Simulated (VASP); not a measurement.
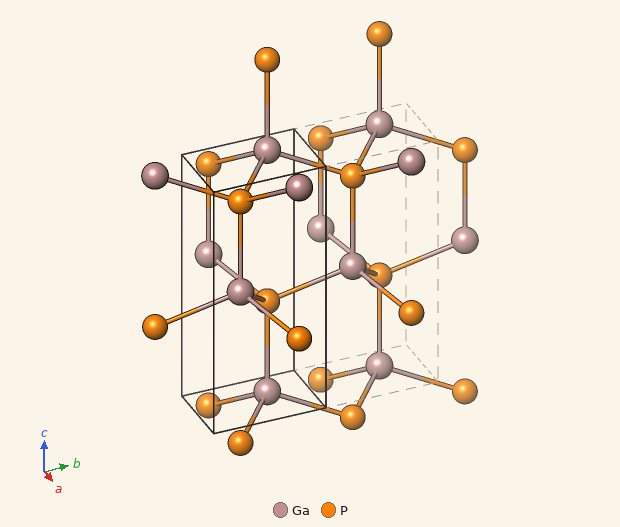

System GaP (space group P6_3mc, No. 186); source of the atomic positions: coordinates from a relaxation with VASP Kohn-Sham DFT of a periodic cell, PBE, VASP PAW PBE potentials, gw, light in VASP.

Bonds are taken as Ga–P below 2.7 Å; no other contact counts. Simplification: prune 0- and 1-connected atoms, fold 2-connected ones into links.

Q: What kind of net remains, and which atoms are its nodes?

A: A uninodal 4-connected, three-periodic net: Ga and P are 4-connected nodes.

Q: Does the net have a name?

A: It is the lon net, known from lonsdaleite, wurtzite and tridymite.

Q: Is the net interpenetrated?

A: It is a single net, without interpenetration.

Q: How many nodes does the smallest cycle have?

A: Six.

Q: Give the point symbol of each node (shortest cycle at each angle).

A: Ga and P: 6^6.

Cost: the PBE cell relaxation behind this (4 atoms in its input) took 83 s of wall time on one MPI rank of Intel Xeon Platinum 8559C (Emerald Rapids). The command was `mpirun -np 1 vasp_std > vasp.out`. The host was shared, so the time is rough.
